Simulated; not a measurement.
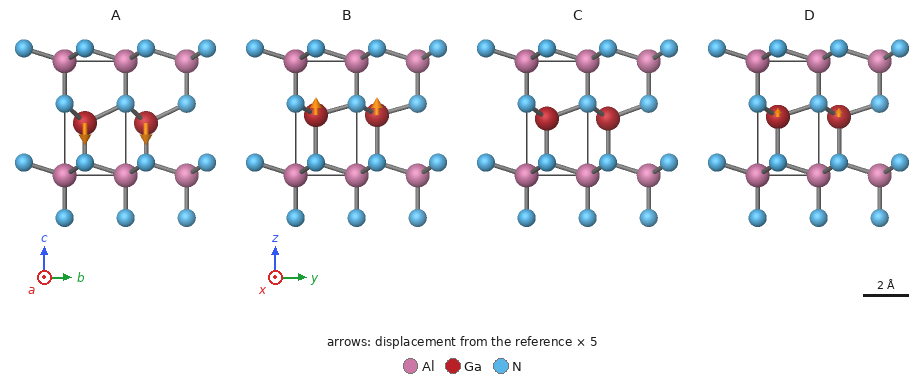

Energy scan for solid AlGaN2 (P3m1), in which the Ga atom (one in each cell of 4 atoms) is moved along Cartesian [0 0 1], all else fixed. Style: ball-and-stick. Shown: the cell of the calculation, repeated 3 × 2 × 1 with one cell outlined, along the a axis. Orange arrows: displacements from the reference.

Computed with DFT r2SCAN, scalar-relativistic, plane waves, PAW. Settings: plane-wave cutoff 500 eV; k-point mesh 12 × 12 × 6; occupations gaussian; smearing width 0.05 eV; no spin polarisation. Energies (free energies at the smearing named) are counted from the relaxed crystal.

Order these geometries by energy, lowest first.

Answer. Lowest first: C (the displacement 0.00 Å, 0 meV/cell), D (the displacement 0.08 Å, 60 meV/cell), B (the displacement 0.16 Å, 218 meV/cell), A (the displacement −0.20 Å, 526 meV/cell). Over the whole scan: of the computed points the lowest is at the displacement 0.00 Å, 0 meV/cell. A fit over the points gives a curvature at zero of about 21 eV/Å². At the highest point the shortest interatomic distance is 1.76 Å, against 1.89 Å in the reference. The distortion keeps the space group P3m1.

Timing: 6 of the runs behind this (r2SCAN single point; inputs of 4 atoms) took 4.4 to 31 s of wall time each (median 30 s), on 1 to 2 threads of Intel Xeon 6975P-C (Granite Rapids) or Intel Xeon at 2.5 GHz (Skylake/Cascade Lake). The hosts were shared, so the times are rough. The program was a development build.
